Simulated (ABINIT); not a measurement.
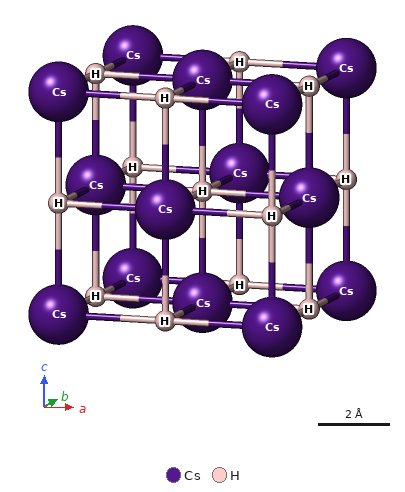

Figure 1. The structure as given in the input (ball-and-stick view of the cell 4 times as large as that of the calculation, set on its symmetry axes, seen slightly off an axis). Near neighbours in the crystal (not all of them lie inside the picture): Cs has 6 H at 3.19 Å; H has 6 Cs at 3.19 Å.

# G0W0 calculation, with input and output: CsH (part 1 of 3)

System: CsH (Fm-3m, 2 atoms in the cell).
Method: Kohn-Sham DFT of a periodic cell, LDA, PseudoDojo NC SR LDA v0.4.1 standard, G0W0, no spin polarisation (ABINIT 10.8.3).

The structure derives from an entry of the Crystallography Open Database.

## Input file
```
# Datasets
ndtset 4

# Pseudopotentials
pp_dirpath "./"
pseudos "Cs.upf, H.upf"

# Structure
acell 8.519854491 8.519854491 8.519854491
rprim
     0.0000000000     0.7071067812     0.7071067812
     0.7071067812     0.0000000000     0.7071067812
     0.7071067812     0.7071067812     0.0000000000
ntypat 2
znucl 55 1
natom 2
typat 1 2
xred
            0.0            0.0            0.0
            1/2            1/2            1/2

# Plane-wave basis
ecut 761.918815 eV

# k points
kptopt 1
ngkpt 4 4 4
nshiftk 1
shiftk 0.0 0.0 0.0
istwfk *1

# Exchange and correlation
ixc 7

# Bands and occupations
occopt 1

# SCF cycle
nstep 80
diemac 6.0

# Output
iomode 3
prteig 0
prtebands 0

# Dataset 1: ground state
nband1 5
tolvrs1 1.0e-12
prtden1 1
prtwf1 0

# Dataset 2: empty bands at fixed density
iscf2 -2
getden2 1
nband2 54
nbdbuf2 4
tolwfr2 1.0e-12
nstep2 120
prtden2 0

# Dataset 3: screening
optdriver3 3
getwfk3 2
nband3 50
ecuteps3 4.0
ecutwfn3 17.0
inclvkb3 2
gwcalctyp3 1
nfreqim3 12

# Dataset 4: self-energy
optdriver4 4
getwfk4 2
nband4 50
ecuteps4 4.0
ecutsigx4 28.0
ecutwfn4 28.0
symsigma4 1
getscr4 3
gwcalctyp4 1
nomegasi4 10
omegasimax4 20.0 eV
gw_qprange4 0
```

Run on 4 threads of Arm Neoverse V1, 24 GiB of memory available, shared host.

Command:
```bash
mpirun --bind-to none -np 4 abinit run.abi > log 2>&1
```

## The program's output
```
.Version 10.8.3 of ABINIT
 DATASET    1 : space group Fm -3 m (#225); Bravais cF (face-center cubic)
================================================================================
 Values of the parameters that define the memory need for DATASET  1.
     intxc =       0    ionmov =       0      iscf =       7    lmnmax =       8
     lnmax =       8     mgfft =      45  mpssoang =       4    mqgrid =    3001
     natom =       2  nloc_mem =       1    nspden =       1   nspinor =       1
    nsppol =       1      nsym =      48    n1xccc =    2501    ntypat =       2
    occopt =       1   xclevel =       1
       mpw =        3119          nfft =       91125          nkpt =           8
================================================================================
================================================================================

 DATASET    2 : space group Fm -3 m (#225); Bravais cF (face-center cubic)
================================================================================
 Values of the parameters that define the memory need for DATASET  2.
     intxc =       0    ionmov =       0      iscf =      -2    lmnmax =       8
     lnmax =       8     mgfft =      45  mpssoang =       4    mqgrid =    3001
     natom =       2  nloc_mem =       1    nspden =       1   nspinor =       1
    nsppol =       1      nsym =      48    n1xccc =    2501    ntypat =       2
    occopt =       1   xclevel =       1
       mpw =        3119          nfft =       91125          nkpt =           8
================================================================================
================================================================================

 DATASET    3 : space group Fm -3 m (#225); Bravais cF (face-center cubic)
================================================================================
 Values of the parameters that define the memory need for DATASET  3.
     intxc =       0    ionmov =       0      iscf =       7    lmnmax =       8
     lnmax =       8     mgfft =      32  mpssoang =       4    mqgrid =    3001
     natom =       2  nloc_mem =       1    nspden =       1   nspinor =       1
    nsppol =       1      nsym =      48    n1xccc =    2501    ntypat =       2
    occopt =       1   xclevel =       1
       mpw =        1476          nfft =       32768          nkpt =           8
================================================================================
================================================================================

 DATASET    4 : space group Fm -3 m (#225); Bravais cF (face-center cubic)
================================================================================
 Values of the parameters that define the memory need for DATASET  4.
     intxc =       0    ionmov =       0      iscf =       7    lmnmax =       8
     lnmax =       8     mgfft =      45  mpssoang =       4    mqgrid =    3001
     natom =       2  nloc_mem =       1    nspden =       1   nspinor =       1
    nsppol =       1      nsym =      48    n1xccc =    2501    ntypat =       2
    occopt =       1   xclevel =       1
       mpw =        3119          nfft =       91125          nkpt =           8
================================================================================
================================================================================

--------------------------------------------------------------------------------
------------- Echo of variables that govern the present computation ------------
--------------------------------------------------------------------------------
 -outvars: echo values of preprocessed input variables --------
            acell      8.5198544910E+00  8.5198544910E+00  8.5198544910E+00 Bohr
              amu      1.32905430E+02  1.00794000E+00
           diemac      6.00000000E+00
             ecut1     2.80000000E+01 Hartree
             ecut2     2.80000000E+01 Hartree
             ecut3     1.70000000E+01 Hartree
             ecut4     2.80000000E+01 Hartree
          ecuteps1     0.00000000E+00 Hartree
          ecuteps2     0.00000000E+00 Hartree
          ecuteps3     4.00000000E+00 Hartree
          ecuteps4     4.00000000E+00 Hartree
         ecutsigx1     0.00000000E+00 Hartree
         ecutsigx2     0.00000000E+00 Hartree
         ecutsigx3     0.00000000E+00 Hartree
         ecutsigx4     2.80000000E+01 Hartree
          ecutwfn1     0.00000000E+00 Hartree
          ecutwfn2     0.00000000E+00 Hartree
          ecutwfn3     1.70000000E+01 Hartree
          ecutwfn4     2.80000000E+01 Hartree
           getden1          0
           getden2          1
           getden3          0
           getden4          0
           getscr1          0
           getscr2          0
           getscr3          0
           getscr4          3
           getwfk1          0
           getwfk2          0
           getwfk3          2
           getwfk4          2
        gwcalctyp1          0
        gwcalctyp2          0
        gwcalctyp3          1
        gwcalctyp4          1
             iscf1          7
             iscf2         -2
             iscf3          7
             iscf4          7
              ixc           7
           jdtset        1    2    3    4
         kptrlatt        4    0    0      0    4    0      0    0    4
          kptrlen      3.40794180E+01
            natom           2
            nband1          5
            nband2         54
            nband3         50
            nband4         50
           nbdbuf1          0
           nbdbuf2          4
           nbdbuf3          0
           nbdbuf4          0
           ndtset           4
          nfreqim1         -1
          nfreqim2         -1
          nfreqim3         12
          nfreqim4         -1
            ngfft1         45      45      45
            ngfft2         45      45      45
            ngfft3         32      32      32
            ngfft4         45      45      45
             nkpt           8
         nomegasi1         12
         nomegasi2         12
         nomegasi3         12
         nomegasi4         10
           npweps1          0
           npweps2          0
           npweps3        169
           npweps4        169
          npwsigx1          0
          npwsigx2          0
          npwsigx3          0
          npwsigx4       3119
            nstep1         80
            nstep2        120
            nstep3         80
            nstep4         80
             nsym          48
           ntypat           2
       omegasimax1     1.83746611E+00 Hartree
       omegasimax2     1.83746611E+00 Hartree
       omegasimax3     1.83746611E+00 Hartree
       omegasimax4     7.34986444E-01 Hartree
        optdriver1          0
        optdriver2          0
        optdriver3          3
        optdriver4          4
           prtden1          1
           prtden2          0
           prtden3          1
           prtden4          1
        prtebands           0
           prteig           0
            prtwf1          0
            prtwf2          1
            prtwf3          1
            prtwf4          1
            rprim      0.0000000000E+00  7.0710678120E-01  7.0710678120E-01
                       7.0710678120E-01  0.0000000000E+00  7.0710678120E-01
                       7.0710678120E-01  7.0710678120E-01  0.0000000000E+00
          spgroup         225
           tolvrs1     1.00000000E-12
           tolvrs2     0.00000000E+00
           tolvrs3     0.00000000E+00
           tolvrs4     0.00000000E+00
           tolwfr1     0.00000000E+00
           tolwfr2     1.00000000E-12
           tolwfr3     0.00000000E+00
           tolwfr4     0.00000000E+00
            typat      1  2
           xangst      0.0000000000E+00  0.0000000000E+00  0.0000000000E+00
                       3.1879999979E+00  3.1879999979E+00  3.1879999979E+00
            xcart      0.0000000000E+00  0.0000000000E+00  0.0000000000E+00
                       6.0244468854E+00  6.0244468854E+00  6.0244468854E+00
             xred      0.0000000000E+00  0.0000000000E+00  0.0000000000E+00
                       5.0000000000E-01  5.0000000000E-01  5.0000000000E-01
            znucl       55.00000    1.00000

================================================================================

 chkinp: Checking input parameters for consistency, jdtset=   1.

 chkinp: Checking input parameters for consistency, jdtset=   2.

 chkinp: Checking input parameters for consistency, jdtset=   3.

 chkinp: Checking input parameters for consistency, jdtset=   4.

================================================================================
== DATASET  1 ==================================================================

--- !DatasetInfo
iteration_state: {dtset: 1, }
dimensions: {natom: 2, nkpt: 8, mband: 5, nsppol: 1, nspinor: 1, nspden: 1, mpw: 3119, }
cutoff_energies: {ecut:  28.0, pawecutdg:  -1.0, }
electrons: {nelect:   1.00000000E+01, charge:   0.00000000E+00, occopt:   1.00000000E+00, tsmear:   1.00000000E-02, }
meta: {optdriver: 0, ionmov: 0, optcell: 0, iscf: 7, paral_kgb: 0, }
...

 Exchange-correlation functional for the present dataset will be:
  LDA: Perdew-Wang 92 LSD fit to Ceperley-Alder data - ixc=7
  J.P.Perdew and Y.Wang, PRB 45, 13244 (1992)

 Real(R)+Recip(G) space primitive vectors, cartesian coordinates (Bohr,Bohr^-1):
 R(1)=  0.0000000  6.0244469  6.0244469  G(1)= -0.0829952  0.0829952  0.0829952
 R(2)=  6.0244469  0.0000000  6.0244469  G(2)=  0.0829952 -0.0829952  0.0829952
 R(3)=  6.0244469  6.0244469  0.0000000  G(3)=  0.0829952  0.0829952 -0.0829952
 Unit cell volume ucvol=  4.3730207E+02 bohr^3
 Angles (23,13,12)=  6.00000000E+01  6.00000000E+01  6.00000000E+01 degrees

 getcut: wavevector=  0.0000  0.0000  0.0000  ngfft=  45  45  45
         ecut(hartree)=     28.000   => boxcut(ratio)=   2.16809

--- Pseudopotential description ------------------------------------------------
- pspini: atom type   1  psp file is ./Cs.upf
  55.00000   9.00000  201201                  znucl, zion, pspdat
12 -1012 3 -1 2328                            pspcod,pspxc,lmax,lloc,mmax
     nproj     2     2     2     2

- pspini: atom type   2  psp file is ./H.upf
   1.00000   1.00000  180309                  znucl, zion, pspdat
12 -1012 1 -1 1180                            pspcod,pspxc,lmax,lloc,mmax
     nproj     2     1     0     0

   2.20416525E+02                                ecore*ucvol(ha*bohr**3)
--------------------------------------------------------------------------------

================================================================================

--- !BeginCycle
iteration_state: {dtset: 1, }
solver: {iscf: 7, nstep: 80, nline: 4, wfoptalg: 0, }
tolerances: {tolvrs: 1.00E-12, }
...

     iter   Etot(hartree)      deltaE(h)  residm     vres2
 ETOT  1  -24.001077588326    -2.400E+01 2.226E-02 2.108E+02
 ETOT  2  -24.025640576021    -2.456E-02 1.527E-05 6.248E+00
 ETOT  3  -24.026780696487    -1.140E-03 1.174E-05 2.345E-01
 ETOT  4  -24.026798972914    -1.828E-05 5.450E-07 2.991E-04
 ETOT  5  -24.026799041417    -6.850E-08 2.205E-08 6.625E-05
 ETOT  6  -24.026799049018    -7.601E-09 1.714E-10 4.092E-07
 ETOT  7  -24.026799049126    -1.078E-10 1.305E-11 1.265E-08
 ETOT  8  -24.026799049133    -6.473E-12 1.225E-12 4.231E-09
 ETOT  9  -24.026799049134    -1.499E-12 6.079E-14 1.880E-11
 ETOT 10  -24.026799049133     1.414E-12 9.670E-15 5.757E-12
 ETOT 11  -24.026799049133    -4.121E-13 4.722E-16 2.169E-13

 At SCF step   11       vres2   =  2.17E-13 < tolvrs=  1.00E-12 =>converged.

 Cartesian components of stress tensor (hartree/bohr^3)
  sigma(1 1)=  4.39836637E-05  sigma(3 2)=  0.00000000E+00
  sigma(2 2)=  4.39836637E-05  sigma(3 1)=  0.00000000E+00
  sigma(3 3)=  4.39836637E-05  sigma(2 1)=  0.00000000E+00

--- !ResultsGS
iteration_state: {dtset: 1, }
comment   : Summary of ground state results
lattice_vectors:
- [  0.0000000,   6.0244469,   6.0244469, ]
- [  6.0244469,   0.0000000,   6.0244469, ]
- [  6.0244469,   6.0244469,   0.0000000, ]
lattice_lengths: [   8.51985,    8.51985,    8.51985, ]
lattice_angles: [ 60.000,  60.000,  60.000, ] # degrees, (23, 13, 12)
lattice_volume:   4.3730207E+02
convergence: {deltae: -4.121E-13, res2:  2.169E-13, residm:  4.722E-16, diffor: null, }
etotal    :  -2.40267990E+01
entropy   :   0.00000000E+00
fermie    :   6.43912359E-02
cartesian_stress_tensor: # hartree/bohr^3
- [  4.39836637E-05,   0.00000000E+00,   0.00000000E+00, ]
- [  0.00000000E+00,   4.39836637E-05,   0.00000000E+00, ]
- [  0.00000000E+00,   0.00000000E+00,   4.39836637E-05, ]
pressure_GPa:  -1.2940E+00
xred      :
- [  0.0000E+00,   0.0000E+00,   0.0000E+00, Cs]
- [  5.0000E-01,   5.0000E-01,   5.0000E-01,  H]
cartesian_forces: # hartree/bohr
- [ -0.00000000E+00,  -0.00000000E+00,  -0.00000000E+00, ]
- [ -0.00000000E+00,  -0.00000000E+00,  -0.00000000E+00, ]
force_length_stats: {min:   0.00000000E+00, max:   0.00000000E+00, mean:   0.00000000E+00, }
...

 Integrated electronic density in atomic spheres:
 ------------------------------------------------
 Atom  Sphere_radius  Integrated_density
    1        2.00000          4.47263181
    2        2.00000          1.08715662
================================================================================

 ----iterations are completed or convergence reached----

 Mean square residual over all n,k,spin=   60.795E-18; max=  47.218E-17
 reduced coordinates (array xred) for    2 atoms
       0.000000000000      0.000000000000      0.000000000000
       0.500000000000      0.500000000000      0.500000000000
 rms dE/dt=  0.0000E+00; max dE/dt=  0.0000E+00; dE/dt below (all hartree)
    1       0.000000000000      0.000000000000      0.000000000000
    2       0.000000000000      0.000000000000      0.000000000000

 cartesian coordinates (angstrom) at end:
    1      0.00000000000000     0.00000000000000     0.00000000000000
    2      3.18799999789883     3.18799999789883     3.18799999789883

 cartesian forces (hartree/bohr) at end:
    1     -0.00000000000000    -0.00000000000000    -0.00000000000000
    2     -0.00000000000000    -0.00000000000000    -0.00000000000000
 frms,max,avg= 0.0000000E+00 0.0000000E+00   0.000E+00  0.000E+00  0.000E+00 h/b

 cartesian forces (eV/Angstrom) at end:
    1     -0.00000000000000    -0.00000000000000    -0.00000000000000
    2     -0.00000000000000    -0.00000000000000    -0.00000000000000
 frms,max,avg= 0.0000000E+00 0.0000000E+00   0.000E+00  0.000E+00  0.000E+00 e/A
 length scales=  8.519854491000  8.519854491000  8.519854491000 bohr
              =  4.508512833788  4.508512833788  4.508512833788 angstroms
 Fermi (or HOMO) energy (hartree) =   0.06439   Average Vxc (hartree)=  -0.28347
 Eigenvalues (hartree) for nkpt=   8  k points:
 kpt#   1, nband=  5, wtk=  0.01563, kpt=  0.0000  0.0000  0.0000 (reduced coord)
  -0.72638   -0.22575   -0.22575   -0.22575   -0.00407
 prteigrs : prtvol=0 or 1, do not print more k-points.

--- !EnergyTerms
iteration_state     : {dtset: 1, }
comment             : Components of total free energy in Hartree
kinetic             :  5.64905360400778E+00
hartree             :  3.20070552773516E+00
xc                  : -7.18836223639023E+00
Ewald energy        : -1.64153610085645E+01
psp_core            :  5.04037229555116E-01
local_psp           : -1.30823417812624E+01
non_local_psp       :  3.30546961578602E+00
total_energy        : -2.40267990491331E+01
total_energy_eV     : -6.53802509180529E+02
band_energy         : -2.80200043539809E+00
...

 Cartesian components of stress tensor (hartree/bohr^3)
  sigma(1 1)=  4.39836637E-05  sigma(3 2)=  0.00000000E+00
  sigma(2 2)=  4.39836637E-05  sigma(3 1)=  0.00000000E+00
  sigma(3 3)=  4.39836637E-05  sigma(2 1)=  0.00000000E+00

-Cartesian components of stress tensor (GPa)         [Pressure= -1.2940E+00 GPa]
- sigma(1 1)=  1.29404406E+00  sigma(3 2)=  0.00000000E+00
- sigma(2 2)=  1.29404406E+00  sigma(3 1)=  0.00000000E+00
- sigma(3 3)=  1.29404406E+00  sigma(2 1)=  0.00000000E+00

================================================================================
== DATASET  2 ==================================================================
```
